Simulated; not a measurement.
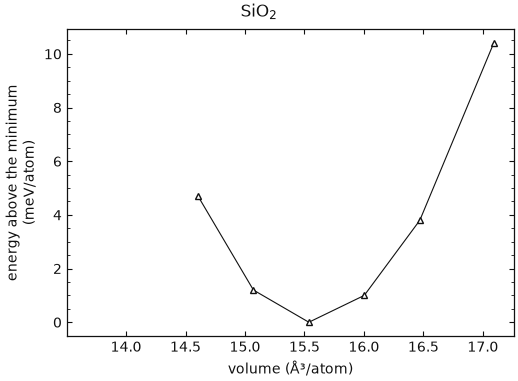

The picture above shows the energy above the minimum against volume for SiO₂, space group I-42d (No. 122).

Cell as given: a = 5.123 Å, b = 5.123 Å, c = 5.123 Å, α = 121.24°, β = 121.24°, γ = 87.87°; 6 atoms.

How it was computed, with an electronic-structure code: third-order Birch-Murnaghan fit to density functional energies at scaled volumes of the given relaxed cell, shape and atoms relaxed at each volume (as far as symmetry leaves them free); energies count from the fitted minimum; plane waves with PAW datasets, Γ-centred k mesh. Level: PBE, no spin polarisation.

- wave cutoff: 420 eV
- k mesh: 6×6×6
- occupations: Gaussian
- smearing width: 0.02 eV

The points at volume 13.673 Å³/atom and 14.139 Å³/atom are left out of the plot. What values does the calculation give there?

```json
{"volume (Å³/atom)": "13.673", "energy above the minimum (meV/atom)": "19.5"}
{"volume (Å³/atom)": "14.139", "energy above the minimum (meV/atom)": "10.7"}
```

Wall time of the runs with 6 atoms in the input, where recorded: PBE cell relaxation, 17 s on one thread of Arm Neoverse V1; PBE fixed-volume relaxation (7 runs), 33 to 39 s each on one thread (processor not recorded). This isn't a like-for-like benchmark. Some hosts were shared, so the times are rough. The program was a development build.
